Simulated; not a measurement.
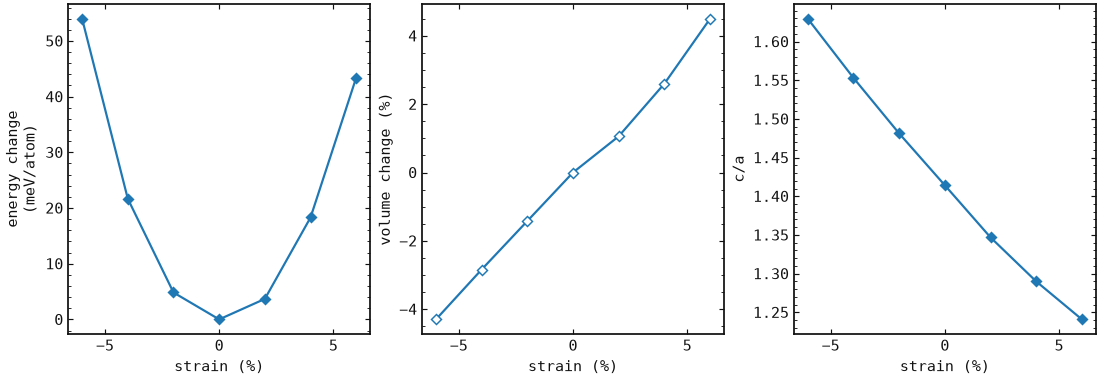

Caption: Energy change, volume change and c/a against strain for Si₂Ni, space group Fm-3m (No. 225).

The energy rises on both sides of the starting structure, which is therefore the lowest of these points. The energy change is 53.98 meV/atom at strain −6 % and 43.42 meV/atom at 6 %; the lowest computed point is at strain 0 % (0.00 meV/atom). The volume change rises from −4.30 % at strain −6 % to 4.50 % at 6 %. The c/a falls from 1.6295 at strain −6 % to 1.2408 at 6 %. The solid is metallic at every point.

Computed with an electronic-structure code: energy, stress and cell of a relaxed crystal along a series of strains, atoms and what the cell freedom names relaxed within the symmetry; plane waves with PAW datasets, Γ-centred k mesh; energies extrapolated to zero smearing. Level: PBEsol, no spin polarisation.

- wave cutoff: 420 eV
- k mesh: 10×10×8
- occupations: Gaussian
- smearing width: 0.1 eV
- strain kind: biaxial in the ab plane
- cell freedom: length and tilt of c free

Cell as given: a = 3.812 Å, b = 3.812 Å, c = 5.391 Å, α = 90.00°, β = 90.00°, γ = 90.00°; 6 atoms.

Note: given cell holds a small stress on this mesh; no spin polarisation, a magnetic state may lie lower.

Wall time of the runs with 6 atoms in the input: PBEsol single point, 12 s on one thread of Intel Xeon Platinum 8375C (Ice Lake); PBEsol cell relaxation (6 runs), 79 s to 2.1 min each on one thread of Arm Neoverse V2. Each time covers all that its run computed. The hosts were shared, and the program was a development build.
